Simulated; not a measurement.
```yaml
crystal:
  lattice:
    - [3.18872, 0.00000, 0.00000]
    - [0.00000, 3.18872, 0.00000]
    - [0.00000, 0.00000, 3.30986]
  atoms:
    - { symbol: Mn, position: [0.50000, 0.50000, 0.50000] }
    - { symbol: Au, position: [0.00000, 0.00000, 0.00000] }
```

Space group P4/mmm; a structure from a database of computed crystals, not necessarily the ambient phase; computed pressure about −19 GPa in this cell; computed without spin polarisation.

All numbers below come from an electronic-structure code, DFT, PBE, PAW with the program's default frozen-core files, scalar-relativistic.

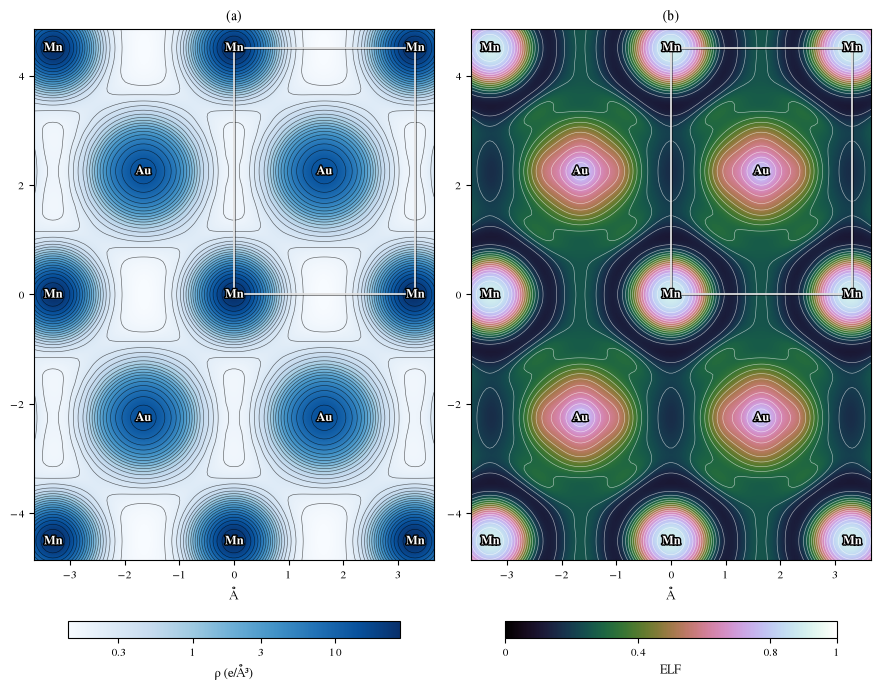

MnAu. (a) valence pseudo-density; (b) ELF on the (110) plane of the conventional cell.

Core electrons are frozen (PAW), and the valence fields are smoothed inside the atomic spheres.

What do the fields say about this system?

Atoms in the plane: Mn and Au. Mn–Au (2.80 Å): ρ at the midpoint is about 0.28 e/Å³; the ELF is about 0.30 at the midpoint. Between the atoms the lowest density in this plane is 0.13 e/Å³. The features right at Mn and Au lie inside the PAW spheres, where the map follows smoothed inner orbitals and isn't to be read closely.

Does the calculation give a band gap?

It has no gap at the Fermi level at this level of theory.

Cost: the run behind this (2 atoms in its input) needed 2.8 s of wall time on one thread of Intel Xeon 6975P-C (Granite Rapids), with a peak memory of 0.41 GiB. Launch command: `dft run input.yaml --threads 1 --pin off --max-ram 3072MiB --backend cpu --events-out ev --progress --plain --runs-dir out`. The host was shared, and the program was a development build.
